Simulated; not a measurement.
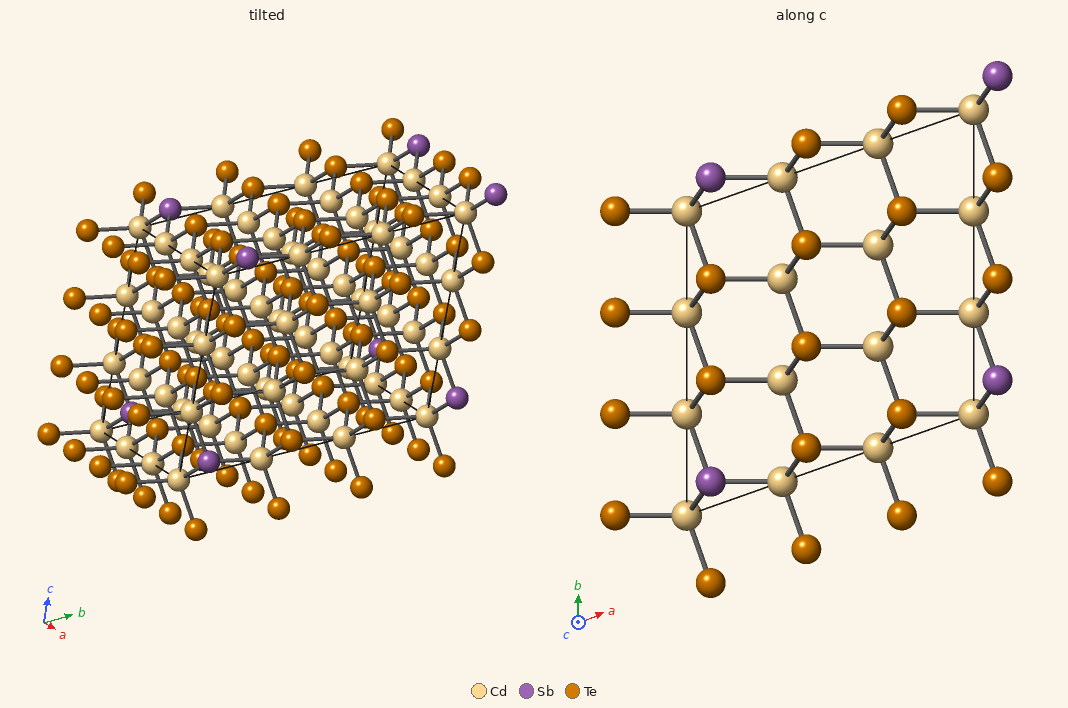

This ball-and-stick model is shown slightly off an axis and along the c axis. One simulation cell is outlined, and atoms on its boundary appear in each equivalent place. A few atoms beyond the faces are included. Cell: a = 13.598 Å, b = 13.598 Å, c = 13.598 Å, α = 60.00°, β = 60.00°, γ = 60.00°.

- The solid is Cd$_{27}$SbTe$_{26}$.
- Space group F-43m (No. 216), lattice face-centred cubic.
- The cell has 54 atoms, namely 27 Cd, 1 Sb, 26 Te.
- Each Sb atom is coordinated by four Cd in a tetrahedral arrangement at about 2.8 Å. The neighbours of Te are four Cd in a tetrahedral arrangement at about 2.8 Å.
- Within bonding distance, the neighbour counts come to Cd 4.
- The bonds build a three-dimensional framework.

The structure comes from a structure as deposited in the Crystallography Open Database, repeated into a supercell with a point defect put in. Earlier steps of the study may have refined or changed the cell and positions. An electronic-structure calculation with the program was run on it.

At this level of theory the cell isn't at rest (compressed, at 4 GPa), so its distances can differ from those at equilibrium, the more so the softer the solid.

Run time: a run of the calculation behind this (54 atoms in its input) took 2.3 min (wall time) on 4 threads of Arm Neoverse V2, with a peak memory of 6.1 GiB. The command was `dft run input.yaml --threads 4 --pin off --max-ram 10240MiB --backend cpu --events-out ev --progress --plain --runs-dir out`. The host was shared with other jobs. The program was a development build.
